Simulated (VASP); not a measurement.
# CuI: 7 runs along one coordinate

System: CuI (2 atoms in the cell).
Method: Kohn-Sham DFT of a periodic cell, PBEsol, VASP PAW PBE potentials, recommended, no spin polarisation (VASP 6.6.1).

The 7 runs differ only in the geometry, by an even scaling of the cell at fixed fractional positions. The structure derives from an entry of the Crystallography Open Database.

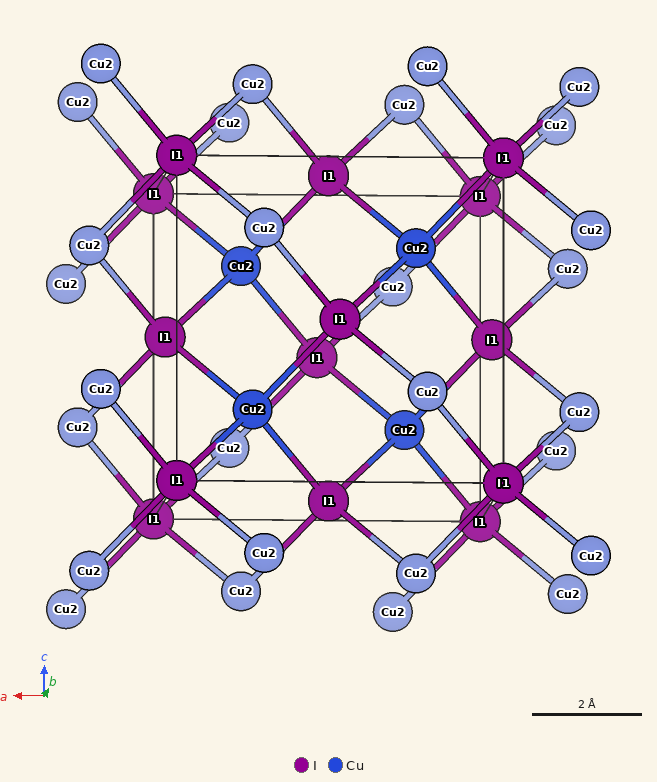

Figure 1. The structure of run 4 (ball-and-stick view of the cell 4 times as large as that of the calculation, set on its symmetry axes, seen at an oblique angle; neighbours outside the cell are drawn fainter; atoms are numbered from 1 in the order of the input).

**INCAR of run 4**
```
SYSTEM = CuI
ALGO = Normal
EDIFF = 1E-7
ENCUT = 520
GGA = PS
ISIF = 2
ISMEAR = -1
LASPH = .True.
LCHARG = .False.
LREAL = .False.
LWAVE = .False.
NBANDS = 16
NELM = 60
PREC = Accurate
SIGMA = 0.05
```

**KPOINTS of run 4**
```
k-points
0
Gamma
  8 8 8
  0 0 0
```

**POSCAR of run 4**
```
CuI
1.0
    0.0000000000      3.0315000000      3.0315000000
    3.0315000000      0.0000000000      3.0315000000
    3.0315000000      3.0315000000      0.0000000000
I Cu
1 1
Direct
    0.0000000000      0.0000000000      0.0000000000
    0.7500000000      0.7500000000      0.7500000000
```

Command:
```bash
cat potpaw_PBE.64/I/POTCAR potpaw_PBE.64/Cu/POTCAR > POTCAR
mpirun -np 1 vasp_std > vasp.out
```

Run 5 differs from it as follows:
```diff
-    0.0000000000      3.0315000000      3.0315000000
-    3.0315000000      0.0000000000      3.0315000000
-    3.0315000000      3.0315000000      0.0000000000
+    0.0000000000      3.0515767440      3.0515767440
+    3.0515767440      0.0000000000      3.0515767440
+    3.0515767440      3.0515767440      0.0000000000
```

**Results, with one run withheld**

| run | volume per atom (Å³) | free energy per atom, from the lowest run given (meV) | pressure (GPa) | gap on the mesh (eV) |
| --- | --- | --- | --- | --- |
| 1 | 26.188 | 0.00 | 0.10 | 1.20 |
| 2 | 26.745 | 1.25 | −0.88 | 1.14 |
| 3 | 27.302 | 5.73 | −1.75 | 1.08 |
| 4 | 27.859 | 13.06 | −2.51 | 1.03 |
| 5 | 28.417 | ? | ? | ? |
| 6 | 28.974 | 34.86 | −3.76 | 0.93 |
| 7 | 29.531 | 48.72 | −4.27 | 0.89 |

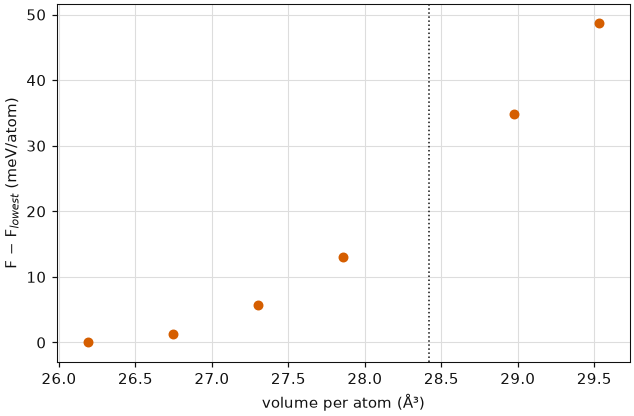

Figure 2. Free energy per atom of the runs given; the dotted line marks run 5.

What should run 5 give?

A cubic polynomial in V^(−2/3) (the Birch–Murnaghan form), fitted to the 6 runs given, misses them by under 0.01 meV per atom. With x = V^(−2/3) − 0.10917 Å⁻², it reads F = 11.033 − 5476.3 x + 6.6117e+05 x² + 4.0127e+06 x³ (meV per atom). At run 5 it gives 22.88 meV per atom, and the run itself gives 22.88. The slope of the fit gives a pressure −dF/dV of −3.15 GPa there, and the run prints −3.17 GPa. The fit has its minimum at 26.268 Å³ per atom, where V d²F/dV² gives 49.2 GPa: the bulk modulus at this level, since symmetry fixes the shape and the positions. The gap on the mesh goes, without turning, from 1.20 eV in run 1 to 0.89 eV in run 7; run 5 has 0.98 eV. These are gaps of this functional on this mesh, which can miss the band edges; they aren't the measured gap.

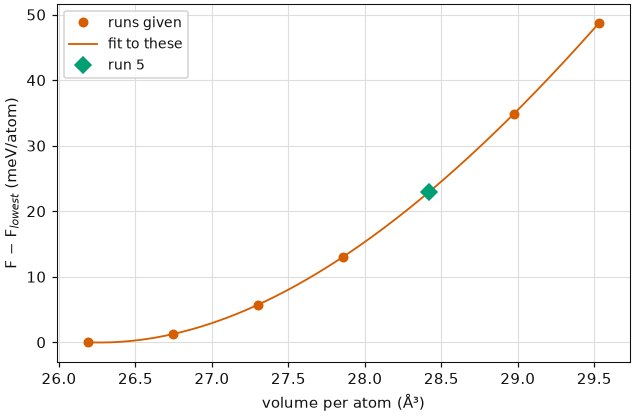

Figure 3. The fit and the withheld run.

**OSZICAR and lines of OUTCAR (run 5)**
```
N       E                     dE             d eps       ncg     rms          rms(c)
DAV:   1     0.905478536483E+02    0.90548E+02   -0.74170E+03   928   0.117E+03
DAV:   2    -0.722172542403E+00   -0.91270E+02   -0.82838E+02   976   0.223E+02
DAV:   3    -0.638708282296E+01   -0.56649E+01   -0.55763E+01  1264   0.584E+01
DAV:   4    -0.654904182387E+01   -0.16196E+00   -0.16187E+00  1040   0.943E+00
DAV:   5    -0.655796879854E+01   -0.89270E-02   -0.89267E-02  1456   0.247E+00    0.566E+00
DAV:   6    -0.647776587399E+01    0.80203E-01   -0.36197E+00   928   0.497E+01    0.366E+00
DAV:   7    -0.627684511114E+01    0.20092E+00   -0.83623E-01   944   0.306E+01    0.155E+00
DAV:   8    -0.627817355948E+01   -0.13284E-02   -0.52741E-02  1440   0.388E+00    0.566E-01
DAV:   9    -0.627484565793E+01    0.33279E-02   -0.10936E-02  1152   0.289E+00    0.221E-01
DAV:  10    -0.627491471144E+01   -0.69054E-04   -0.56694E-04  1152   0.161E-01    0.163E-01
DAV:  11    -0.627484866045E+01    0.66051E-04   -0.36705E-04  1152   0.590E-01    0.193E-02
DAV:  12    -0.627486015956E+01   -0.11499E-04   -0.78049E-05  1496   0.101E-01    0.416E-02
DAV:  13    -0.627485979922E+01    0.36034E-06   -0.12933E-06  1264   0.997E-03    0.232E-02
DAV:  14    -0.627485791307E+01    0.18862E-05   -0.54705E-06  1272   0.720E-02    0.200E-03
DAV:  15    -0.627485805648E+01   -0.14340E-06   -0.14812E-06  1520   0.112E-02    0.443E-03
DAV:  16    -0.627485794456E+01    0.11191E-06   -0.57120E-08   704   0.222E-03    0.143E-03
DAV:  17    -0.627485800426E+01   -0.59697E-07   -0.15109E-08   584   0.284E-03
   1 F= -.62748580E+01 E0= -.62748577E+01  d E =-.571236E-06
[... from OUTCAR:]
  free energy    TOTEN  =        -6.27485800 eV
  energy without entropy =       -6.27485743  energy(sigma->0) =       -6.27485772
 E-fermi :   4.6034     XC(G=0):  -9.0478     alpha+bet : -9.0269
  free  energy   TOTEN  =        -6.2748580043 eV
  energy  without entropy=       -6.2748574330  energy(sigma->0) =       -6.27485772
```

Wall time of the runs with 2 atoms in the input: PBEsol equation of state (5 runs), 24 to 33 s each; PBEsol single point, 26 s. They ran on one MPI rank of Intel Xeon Platinum 8488C (Sapphire Rapids). This isn't a like-for-like benchmark. The hosts were shared with other jobs.
